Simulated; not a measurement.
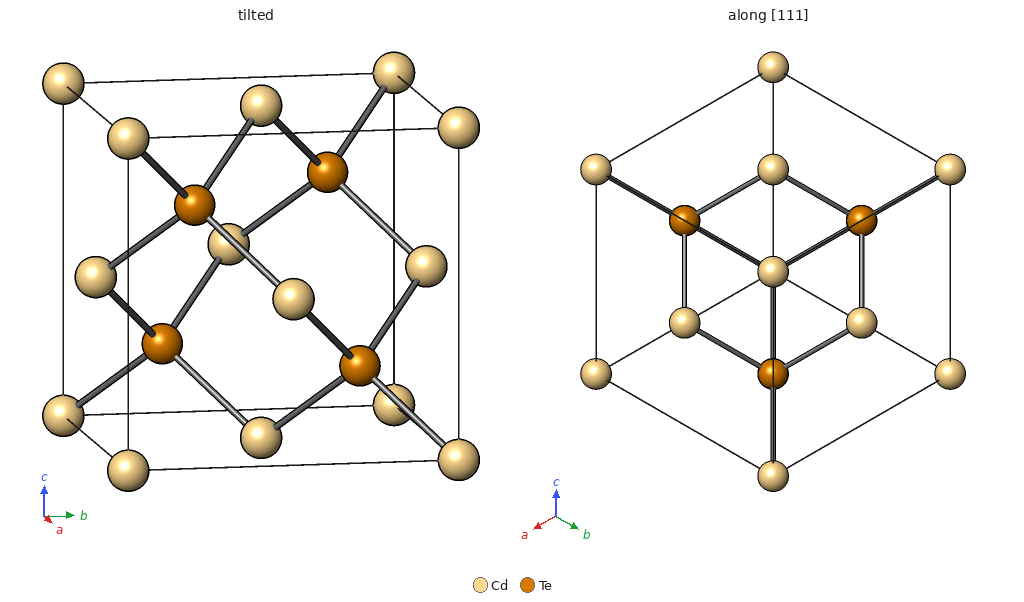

The image is a ball-and-stick drawing of a crystal, viewed slightly off an axis and along [111]. The lines enclose the conventional unit cell; boundary atoms appear with their images. Cell: a = 6.170 Å, b = 6.170 Å, c = 6.170 Å, α = 90.00°, β = 90.00°, γ = 90.00°.

Describe the crystal.

The compound is CdTe. Space group: F-43m (No. 216). Lattice: face-centred cubic. It belongs to the family called zinc blende (sphalerite type). Counting shared atoms by their share gives 4 Cd, 4 Te, or 8 atoms. Cd sits among four Te in a tetrahedral arrangement at about 2.7 Å. The Te atoms are each bonded to four Cd in a tetrahedral arrangement at about 2.7 Å. The bonds build a three-dimensional framework.

Origin of the cell: a structure as deposited in the Crystallography Open Database. The cell was then strained or its atoms displaced on purpose. It was set up as input for a calculation with the program.

The PBEsol phonon run behind this was stopped at its time limit after 2.9 min of wall time on one thread of Arm Neoverse N1, with a peak memory of 0.77 GiB. The host was shared, and the program was a development build.
